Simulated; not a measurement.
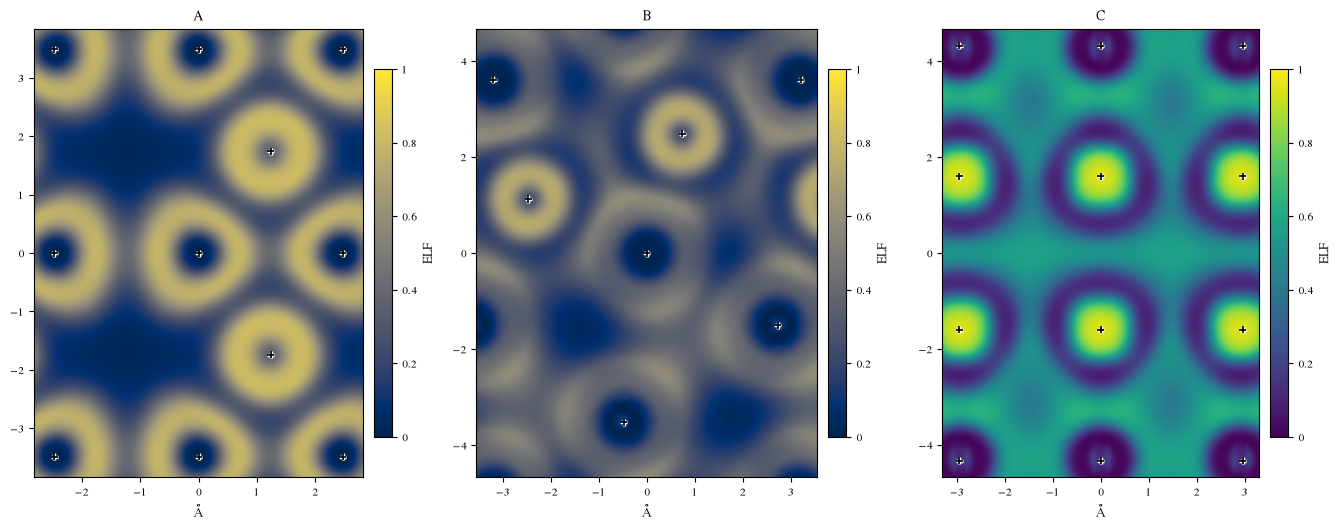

The ELF of 3 systems, each on a plane through atoms (crosses mark nuclei in the plane).

All numbers below come from an electronic-structure code, DFT PBE, scalar-relativistic, plane waves, PAW.

System 1: Ge2Mo, the (010) plane of the conventional cell. Space group Pnma; started from the database_62 prototype, which need not be the ambient phase; computed without spin polarisation.

System 2: AlCr2, the (100) plane of the conventional cell. Space group I4/mmm; a cell that goes back to a database of computed crystals (as listed there, or changed since), not necessarily the ambient phase; started from the database_139 prototype, which need not be the ambient phase; computed without spin polarisation.

System 3: B2O, the (110) plane of the conventional cell. Space group Fm-3m; started from the fluorite_225 prototype, which need not be the ambient phase.

```
B O
1.0
     4.93538    0.00000    0.00000
     0.00000    4.93538    0.00000
     0.00000    0.00000    4.93538
B O
8 4
Cartesian
  1.2338 1.2338 1.2338
  3.7015 3.7015 1.2338
  3.7015 1.2338 3.7015
  1.2338 3.7015 3.7015
  3.7015 1.2338 1.2338
  1.2338 3.7015 1.2338
  1.2338 1.2338 3.7015
  3.7015 3.7015 3.7015
  0.0000 0.0000 0.0000
  2.4677 2.4677 0.0000
  2.4677 0.0000 2.4677
  0.0000 2.4677 2.4677
```

**Match each panel to its system.**

Panel A is system 3, B2O: the plane holds B and O. B–O (2.14 Å): the ELF peaks at about 0.80 in the valence shell of O, 0.6 Å from its nucleus, and drops to about 0.30 between the two atoms. Panel B is system 1, Ge2Mo: the plane holds Ge and Mo. Ge–Mo (2.59 Å): the ELF is about 0.45 at the midpoint. Panel C is system 2, AlCr2: the plane holds Al and Cr. Al–Cr (2.73 Å): the ELF is about 0.40 at the midpoint.

Timing: 3 timed runs behind this (PBE cell relaxation; inputs of 3 to 12 atoms) needed 5.6 s to 7.1 min of wall time each, on one thread of Intel Xeon 6975P-C (Granite Rapids). Launch command: `dft run input.yaml --threads 1 --pin off --max-ram 2560MiB --backend cpu --events-out ev --progress --plain --runs-dir out`. The hosts were shared, so the times are rough. The program was a development build.
